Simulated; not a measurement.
Input file:

```
crystal:
  lattice:
    - [2.3970811494, -5.9631859609, 0.0]
    - [2.2981374356, 5.928138298, 0.0]
    - [0.0, 0.0, 4.5081382337]
  atoms:
    - { symbol: In, position: [0.3592194038, 0.5857336109, 0.75] }
    - { symbol: In, position: [0.6407805962, 0.4142663891, 0.25] }
    - { symbol: Cl, position: [0.8804271619, 0.1832333717, 0.25] }
    - { symbol: Cl, position: [0.1195728381, 0.8167666283, 0.75] }
basis:
  ecutwfc: 420
kpoints:
  mp_grid: { grid: [8, 8, 6] }
hamiltonian:
  xc: pbe
scf:
  occupations: { method: gaussian, width: 0.02 }
output:
  forces: true
  stress: true
  eigenvalues: true
  write_density: true
  write_potential: true
  elf: true
  volumetric_format: npy
```

Command:

```sh
dft run input.yaml --threads 1 --pin off --max-ram 1331MiB --backend cpu --events-out ev --progress --plain --runs-dir out
```

Below, planes, directions and counts refer to the conventional cell (a = 4.70 Å, b = 4.51 Å, c = 6.36 Å, α = 90.00°, β = 110.76°, γ = 90.00°).

Space group P2₁/m; a structure from a database of computed crystals, not necessarily the ambient phase; changed on purpose from its base cell (strained and moved within a subgroup).

Computed with an electronic-structure code, DFT PBE, scalar-relativistic, plane waves, PAW.

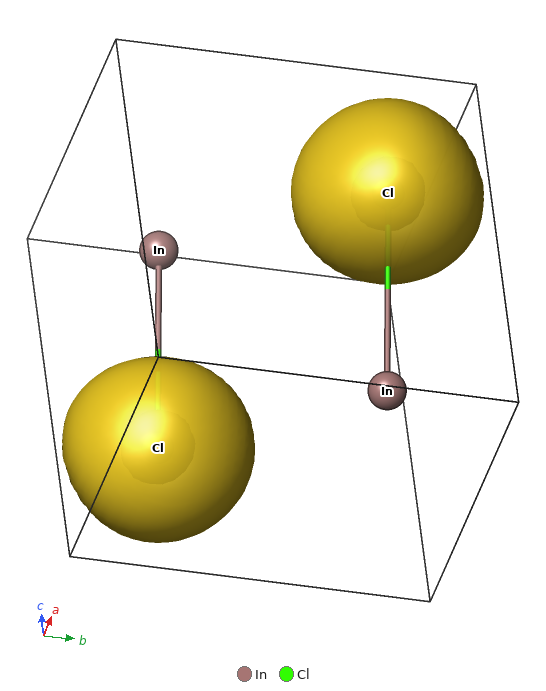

InCl. Isosurface of the ELF at 0.75 (yellow), seen at an oblique angle. Core shells and regions of very low density are left out. Sticks mark near contacts.

Core electrons are frozen (PAW), and the valence fields are smoothed inside the atomic spheres.

**What do the ELF domains correspond to?**

At this value the surface marks out two regions wrapped around Cl (the valence shell of each), counted in one cell of 4 atoms. Any copies at cell faces, edges or corners count once.

Values along some short contacts:
In–Cl (2.80 Å): the ELF peaks at about 0.85 in the valence shell of Cl, 0.8 Å from its nucleus, and drops to about 0.15 between the two atoms (no localised pair shows between them). In–Cl (3.10 Å): the ELF is about 0.15 at the midpoint: no localised pair shows between them.

**Metal or insulator at this level of theory?**

It is gapped, with a Kohn–Sham gap of 1.3 eV at the computed k-points, an upper bound to the gap of this method.

Time and hardware: the PBE single point behind this (4 atoms in its input) took 51 s (wall time) on one thread (processor not recorded). The program was a development build.
